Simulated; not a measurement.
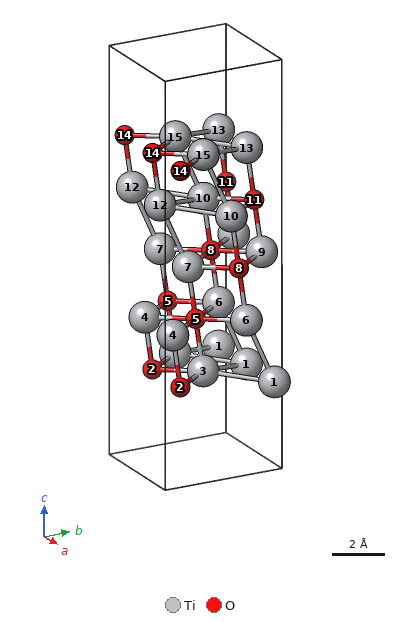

Figure 1. The input geometry (ball-and-stick view of the 2 × 1 repeat of the cell, with the vacuum cut short, seen slightly off an axis; atoms are numbered from 1 in the order of the input). An atom can appear more than once, as a periodic image.

**Run report: Ti$_{2}$O, single-point calculation (part 1 of 2)**

The run: single-point calculation of Ti$_{2}$O (slab, 15 atoms in the cell). Method and program: DFT PBE, scalar-relativistic, plane waves, PAW, no spin polarisation.

The structure derives from an entry of the Crystallography Open Database. It belongs to a series of runs on one base structure; here: (1 0 1) slab cut from the bulk. Figures and captions count atoms from 1; the log counts them from 0 in places.

The input
```yaml
crystal:
  lattice:
    - [2.978970545, 0.0, 0.0]
    - [-1.4894852725, 5.4540474784, 0.0]
    - [0.0, 0.0, 24.3973074499]
  atoms:
    - { symbol: Ti, position: [0.9712743065, 0.9425486131, 0.3074109721] }
    - { symbol: O, position: [0.6118731476, 0.2237462953, 0.3136682854] }
    - { symbol: Ti, position: [0.2524719887, 0.5049439775, 0.3199255987] }
    - { symbol: Ti, position: [0.5831474542, 0.1662949083, 0.4005768294] }
    - { symbol: O, position: [0.2237462953, 0.4474925905, 0.4068341427] }
    - { symbol: Ti, position: [0.8643451364, 0.7286902727, 0.413091456] }
    - { symbol: Ti, position: [0.1950206018, 0.3900412036, 0.4937426867] }
    - { symbol: O, position: [0.8356194429, 0.6712388858, 0.5] }
    - { symbol: Ti, position: [0.476218284, 0.952436568, 0.5062573133] }
    - { symbol: Ti, position: [0.8068937494, 0.6137874989, 0.586908544] }
    - { symbol: O, position: [0.4474925905, 0.8949851811, 0.5931658573] }
    - { symbol: Ti, position: [0.0880914316, 0.1761828633, 0.5994231706] }
    - { symbol: Ti, position: [0.4187668971, 0.8375337941, 0.6800744013] }
    - { symbol: O, position: [0.0593657382, 0.1187314763, 0.6863317146] }
    - { symbol: Ti, position: [0.6999645793, 0.3999291585, 0.6925890279] }
basis:
  ecutwfc: 420
kpoints:
  mp_grid: { grid: [12, 7, 1] }
hamiltonian:
  xc: pbe
scf:
  occupations: { method: gaussian, width: 0.1 }
output:
  forces: true
  stress: true
  eigenvalues: true
  write_density: true
  write_potential: true
  elf: true
  volumetric_format: npy
efield:
  axis: 3
  dipole_correction: true
  ramp_width: 0.04
```

Run on 2 threads of Intel Xeon @ 2.50GHz (Skylake/Cascade Lake), 192 GiB of memory available, shared host.

Run as:
```bash
dft run input.yaml --threads 2 --pin off --max-ram 5120MiB --backend cpu --events-out ev --progress --plain --runs-dir out
```

Output
```
Warning: crystal.symmetry: narrowed to the stabiliser of the k-point mesh — unitary ops 2 → 1; excluded 1 operation that carries a point of the 12×7×1 mesh (shift [0, 0, 0]) off the mesh (the run samples exactly the mesh kpoints.mp_grid names, as under crystal.symmetry.detect: false, and its converged state has the mesh's symmetry, not the crystal's; ε∞, the Born charges and the force constants of a linear response (`dielectric:` by the response, `phonons.method: dfpt`) are averaged over those of the crystal's operations that the state keeps within a tolerance, where `mesh_tensors`, `unaveraged_element` or `gamma_mean_max_change_ev_ang2` stands beside them; a row that `dielectric.field_direction` solves alone is averaged likewise, with nothing beside; a Γ-centred mesh of equal divisions is mapped onto itself by every operation and keeps the whole group, as does a half-shifted one under kpoints.further_shifts: images)
Engine: dft, x86_64-unknown-linux-gnu
Pseudopotentials: kind: paw
Pseudopotential: Ti, paw, valence charge 12, recommended cutoff 420 eV (normal), Ti.paw
Pseudopotential: O, paw, valence charge 6, recommended cutoff 420 eV (normal), O.paw
Functional definition: PBE
  parameter kappa = 0.804
  parameter beta = 0.06672455060314922
  exchange = pbe_x(kappa = kappa, mu = beta*pi^2/3)
  correlation = pbe_c(beta = beta)
Crystal: 15 atoms, lattice volume = 396.394 Å³
Basis set: ecut = 420 eV, 7703 PW (Γ), exchange–correlation on 40×80×360 points (8 copies of the dense FFT grid, shifted against one another)
Bands: 90, of which v1, the nominal top of the filled ones, is band 75 counted from 1 (74 counted from 0)
Symmetry: 1 space group operations
k-points: 43 of 84 (time reversal used)
Non-local potential: Ti, projectors of the file, l = 0: 3, l = 1: 2, l = 2: 3, l = 3: 1
Non-local potential: O, projectors of the file, l = 0: 2, l = 1: 2, l = 2: 1
PAW form: soft (Blöchl's): semilocal exchange-correlation on the pseudo side does not see the compensation charge
PAW one-centre angular grid: Ti, 590 points (default); XC on 64 Gauss nodes
PAW one-centre angular grid: O, 110 points (default); XC on 64 Gauss nodes
Initial density: superposition of atomic densities (neutral atoms: chi_scale 0, normalization atom), corrected by the library's trained network
Initial wavefunctions: pseudopotential atomic-orbital guess
Functional: x = pbe(κ = 0.804, μ = 0.2195149727645171), c = pbe(β = 0.06672455060314922)
SCF iter   1: F=—  HF=-27845.015077 eV  |F-HF|=—  |Δ(HF+E_count)|=         —  Δρ=8.77e-3  dr2=1.27e0  ethr=1.77e-3  p=0.000 e·Å  D=2.34e-13 V/Å  ΔV_dip=-0.00 eV  dr2_dipole=6.23e-8  V_vac-E_F(+/−)=3.63/3.63 eV  ⟨swp⟩=7.7  Hψ=16664  notcnv=0
efield: sawtooth ramp at fractional position 0.9800 (placed from the atoms, in the widest stretch of the axis that holds none; the zero of the levels goes with the place), width 0.0400; the density the first Hamiltonian is built on has a dipole p = 0.000 e·Å; the dipole correction subtracts the counter field D = 2.34e-13 V/Å, which shifts the + side's vacuum level by -0.00 eV against the − side's; the planar-averaged density in the ramp window peaks in size at 3.6e-5 e/Å³
preconditioner: auto → LDOS  [metal: Δε(μ)=0.015 eV  Ē_g=7.371 eV  σ=0.100 eV  W_gap=0.08  n_scr=82 (ndim 8)  ℏωp=15.6 eV  f_vac=0.480  D(μ)=9.69/eV (n_scr^D=42)  β→1.0]
SCF iter   2: F=—  HF=-27844.955328 eV  |F-HF|=—  |Δ(HF+E_count)|=   5.97e-2  Δρ=5.02e-3  dr2=1.31e-1  ethr=8.49e-4  p=0.000 e·Å  D=3.59e-5 V/Å  ΔV_dip=-0.00 eV  dr2_dipole=2.81e-6  V_vac-E_F(+/−)=3.46/3.46 eV  ⟨swp⟩=2.0  Hψ=5668  notcnv=0  defer=248
SCF iter   3: F=—  HF=-27844.940662 eV  |F-HF|=—  |Δ(HF+E_count)|=   1.47e-2  Δρ=1.77e-3  dr2=2.17e-2  ethr=8.75e-5  p=0.000 e·Å  D=2.06e-5 V/Å  ΔV_dip=-0.00 eV  dr2_dipole=6.78e-7  V_vac-E_F(+/−)=3.53/3.53 eV  ⟨swp⟩=2.1  Hψ=6486  notcnv=0  defer=248
SCF iter   4: F=—  HF=-27844.937429 eV  |F-HF|=—  |Δ(HF+E_count)|=   3.23e-3  Δρ=4.06e-4  dr2=1.35e-3  ethr=1.45e-5  p=0.000 e·Å  D=3.07e-6 V/Å  ΔV_dip=-0.00 eV  dr2_dipole=1.77e-6  V_vac-E_F(+/−)=3.53/3.53 eV  ⟨swp⟩=3.4  Hψ=7730  notcnv=0  defer=248
SCF iter   5: F=—  HF=-27844.937519 eV  |F-HF|=—  |Δ(HF+E_count)|=   8.98e-5  Δρ=1.69e-4  dr2=1.29e-4  ethr=9.03e-7  p=0.000 e·Å  D=5.16e-6 V/Å  ΔV_dip=-0.00 eV  dr2_dipole=1.67e-7  V_vac-E_F(+/−)=3.52/3.52 eV  ⟨swp⟩=2.0  Hψ=4960  notcnv=0  defer=248
SCF iter   6: F=—  HF=-27844.937534 eV  |F-HF|=—  |Δ(HF+E_count)|=   1.52e-5  Δρ=5.96e-5  dr2=2.18e-5  ethr=8.57e-8  p=0.000 e·Å  D=2.48e-6 V/Å  ΔV_dip=-0.00 eV  dr2_dipole=1.77e-8  V_vac-E_F(+/−)=3.52/3.52 eV  ⟨swp⟩=2.1  Hψ=5032  notcnv=0  defer=248
SCF iter   7: F=—  HF=-27844.937428 eV  |F-HF|=—  |Δ(HF+E_count)|=   1.06e-4  Δρ=2.12e-5  dr2=1.88e-6  ethr=1.45e-8  p=0.000 e·Å  D=1.41e-6 V/Å  ΔV_dip=-0.00 eV  dr2_dipole=1.87e-10  V_vac-E_F(+/−)=3.52/3.52 eV  ⟨swp⟩=2.1  Hψ=6554  notcnv=0  defer=224
SCF iter   8: F=—  HF=-27844.937429 eV  |F-HF|=—  |Δ(HF+E_count)|=   9.66e-7  Δρ=7.81e-6  dr2=2.71e-7  ethr=1.25e-9  p=0.000 e·Å  D=1.00e-6 V/Å  ΔV_dip=-0.00 eV  dr2_dipole=2.92e-12  V_vac-E_F(+/−)=3.52/3.52 eV  ⟨swp⟩=2.4  Hψ=5700  notcnv=0  defer=224
SCF iter   9: F=-27844.937429 eV  HF=-27844.937429 eV  |F-HF|=1.58e-9  |Δ(HF+E_count)|=   9.25e-8  Δρ=2.22e-6  dr2=2.15e-8  ethr=6.67e-11  p=0.000 e·Å  D=5.01e-7 V/Å  ΔV_dip=-0.00 eV  dr2_dipole=7.99e-12  V_vac-E_F(+/−)=3.52/3.52 eV  ⟨swp⟩=24.3  Hψ=33011  notcnv=0
SCF 1 converged in 9 iterations: F = -27844.937429 eV  dr2 = 2.15e-8
  greatest PAW one-centre occupation: 0.999 electrons in one spin orbital (limit 2), on the Ti atom at site 3 (counted from 0), in its partial waves of l = 0
WARN: The output density's exchange-correlation potential varies sharply where the density is thin. Do not read a vacuum level from v_tot or v_xc, or from such a field of the output density. On a cell that repeats whose density bears no net charge and no dipole along the vacuum's axis use v_es (v_loc + v_h of the components); under efield.dipole_correction with no amplitude use v_es + v_field, which holds any external_charges[].barrier, or the levels of the report's work_function block, which leave it out; under a non-zero efield.amplitude the vacuum is tilted and has no level; on a cell that repeats and bears such a dipole with no correction it is tilted too, and efield.dipole_correction with no amplitude gives each side of its ramp a level where efield: is served; in a cell that repeats whose density bears a net charge (total_charge, or a fill off its count) it is curved and has none; of a slab under crystal.periodic whose density bears no net charge use v_es, which has a level on each side, short of where the two are joined; of another it falls or rises all the way out and has none; of a slab beside external_charges read slab_vacuum_level instead, which it has where they leave it neutral. The grid or the basis barely resolves most such structure, and the values can differ between equally converged runs; as a rule a tighter scf.convergence.dr2_threshold does not remove it. Where the density itself ripples (under the LDA too) a higher basis.ecutwfc lessens it. The files hold the spikes' plane waves up to the density's cutoff. Files: v_tot_of_output_density and the like, and their columns of v_z.tsv (output.write_potential); v_xc_of_output_density and the like, and their columns of v_comp_z.tsv (output.write_potential_components). Measured: with its Gaussian average of σ = 0.25 Å subtracted twice, the exchange-correlation potential is over 0.1 eV at 565 of the grid points where the equally averaged density (valence and model cores) is under 1e-3 e/Å³, and 0.522 eV at the most among them, at an averaged density of 2.2e-7 e/Å³. The input density's (outcome.potential() and, of a run that writes arrays, v_tot and v_xc) is over 0.1 eV, so measured, at 10 points of its own thin density, 0.159 eV at the most. See output.write_potential in the manual, Limitations
SCF converged after 9 iterations
Free energy (F): -27844.937429 eV
Harris-Foulkes:  -27844.937429 eV  (|F-HF|=1.58e-9)
Internal energy: -27844.878414 eV  (E = F + TS)
E sigma→0 (E₀):  -27844.907921 eV
Entropy (-TS):   -0.059015 eV (-3.934 meV/atom)
Fermi energy:    5.241192 eV
Dipole field:    D = -0.000002 V/Å  (p = -0.000005 e·Å, saw-weighted, corrected)
Work function:   Φ+ = 3.5213 eV   Φ− = 3.5213 eV
Levels:          The Fermi level and band energies are counted from a zero that moves with the ramp; work functions are not
--- Per-component energies (eV) ---
  E_band       = -2812.821121
  E_kinetic    = 3600.076275
  E_local      = -157638.798949  (includes V_loc(G=0)·N_el)
  E_nonlocal   = 317.865027
  E_hartree    = 77242.181336
  E_xc         = -1345.679063
  E_vxc        = -1693.415249  (∫ρ·V_xc dr)
  E_paw        = -11264.164700  (= ΣΔE_a)
  E_vpaw       = -1882.910208  (= ΣTr[D̂ρ^β])
  E_aug_tail   = 0.013239  (compensation charges beyond the density's cutoff)
  E_efield     = 0.000000  (sawtooth field / dipole correction)
  E_vefield    = 0.000000  (∫n·V_field dr)
  E_ewald      = 61243.628421
  E_smearing   = -0.059015  (= −TS)
  E_closure    = 0.000000  (closes the sum)
  Σ components = -27844.937429   (vs F -27844.937429, Δ=0.00e0)
--- Forces (eV/Å), atoms counted from 1 ---
  atom   1  Ti     0.00168885     0.38197538     0.61324767
  atom   2  O      0.00112247    -0.24829632    -0.93103814
  atom   3  Ti    -0.00226577    -0.39579562     0.79724738
  atom   4  Ti    -0.00369224     0.12922054    -0.09607105
  atom   5  O     -0.00166487     0.02635162    -0.33623210
  atom   6  Ti     0.00454456     0.13156521    -0.02505942
  atom   7  Ti     0.01665887     0.05539271    -0.03278234
  atom   8  O     -0.00000065     0.00000094     0.00000045
  atom   9  Ti    -0.01665886    -0.05539408     0.03278414
  atom  10  Ti    -0.00454444    -0.13156593     0.02505956
  atom  11  O      0.00166533    -0.02635112     0.33623146
  atom  12  Ti     0.00369263    -0.12922105     0.09606985
  atom  13  Ti     0.00226577     0.39579504    -0.79724668
  atom  14  O     -0.00112179     0.24829637     0.93104184
  atom  15  Ti    -0.00168996    -0.38197590    -0.61324860
  max |Σ_I F_I| component: 4.04e-6 eV/Å
```

Timing: the PBE single point behind this (15 atoms in its input) took 3 min of wall time on 2 threads of Intel Xeon Platinum 8259CL (Skylake/Cascade Lake). The machine was shared, so the time is rough. The program was a development build.
